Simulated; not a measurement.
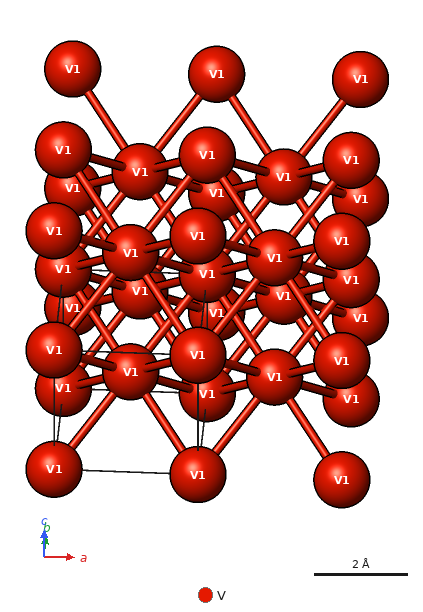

Reference structure: a symmetric starting cell of V (made from another compound by putting V in place of Ta). A ball-and-stick model of the conventional cell (2 times the calculation's cell), repeated 2 × 2 × 2 with one cell outlined, seen from a free direction. Lengths and directions refer to the drawn axes.

Method: DFT PBE, scalar-relativistic, plane waves, PAW. Set-up: plane-wave cutoff 420 eV; k-point mesh 18 × 18 × 18; occupations gaussian; smearing width 0.1 eV; collinear spin.

Now this is done to it. All lengths are scaled by +2.7 % (volume +8.4 %), the atoms keeping their fractional coordinates. No relaxation follows. The starting cell wasn't computed here and needn't be at equilibrium, so the pressure needn't be due to the change alone.

The input:
```yaml
crystal:
  lattice:
    - [-1.5946714796, 1.5946714796, 1.5946714796]
    - [1.5946714796, -1.5946714796, 1.5946714796]
    - [1.5946714796, 1.5946714796, -1.5946714796]
  atoms:
    - { symbol: V, position: [0.0, 0.0, 0.0], spin: 0.17 }
basis:
  ecutwfc: 420
kpoints:
  mp_grid: { grid: [18, 18, 18] }
hamiltonian:
  xc: pbe
scf:
  occupations: { method: gaussian, width: 0.1 }
output:
  forces: true
  stress: true
  eigenvalues: true
  populations: true
magnetization:
  spin_polarized: true
```

Launched with:
```bash
dft run input.yaml --threads 1 --pin off --max-ram 1331MiB --backend cpu --events-out ev --progress --plain --runs-dir out
```

Predict the response.

Near-neighbour distances before and after: V–V 2.688 → 2.762 Å. The space group stays Im-3m (No. 229). The pressure is −23.6 GPa (not all of it need come from the change, since the unchanged cell can be under pressure at this level too). All forces vanish by symmetry.

The changed structure in the same view:

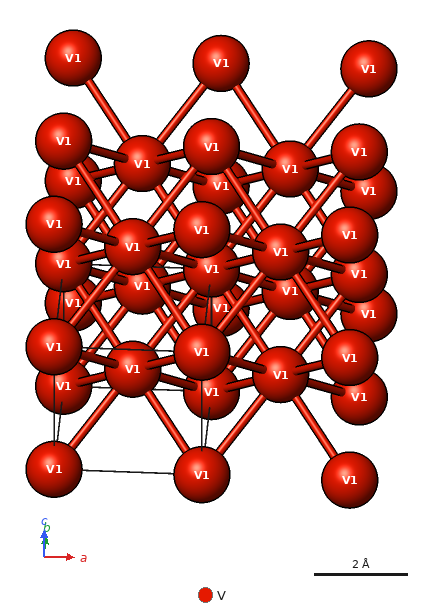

The PBE single point behind this needed 32 s of wall time on one thread (processor not recorded). The program was a development build.
